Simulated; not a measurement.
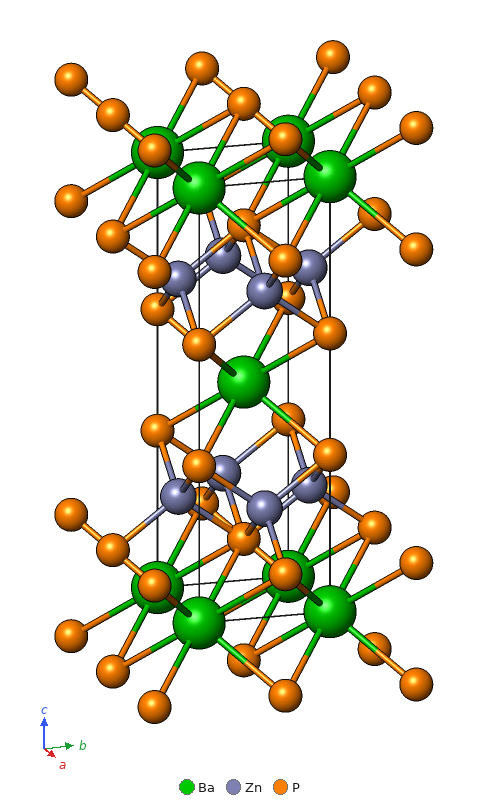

View slightly off an axis, drawn as a ball-and-stick model. The conventional unit cell is drawn as a box. A few atoms beyond the faces are included.

The lattice constants are a = 4.029 Å, b = 4.029 Å, c = 13.258 Å, α = 90.00°, β = 90.00°, γ = 90.00°.

The composition is BaZn2P2.

**What lattice type does the structure have?**

Body-centred tetragonal.

**Which space group does it belong to?**

I4/mmm (No. 139), with Ba on 2a, Zn on 4d and P on 4e.

**Identify the structure type.**

ThCr₂Si₂ type.

**Which atoms are bonded to Zn?**

Each Zn has four P in a tetrahedral arrangement at about 2.5 Å.

Its origin is a structure as deposited in the Crystallography Open Database. It is drawn as it came out of a relaxation with DFT PBE, scalar-relativistic, plane waves, PAW.

A run of the PBE cell relaxation behind this (5 atoms in its input) took 3.1 min of wall time on one thread of Intel Xeon Platinum 8259CL (Skylake/Cascade Lake). The host was shared, so the time is rough. The program was a development build.
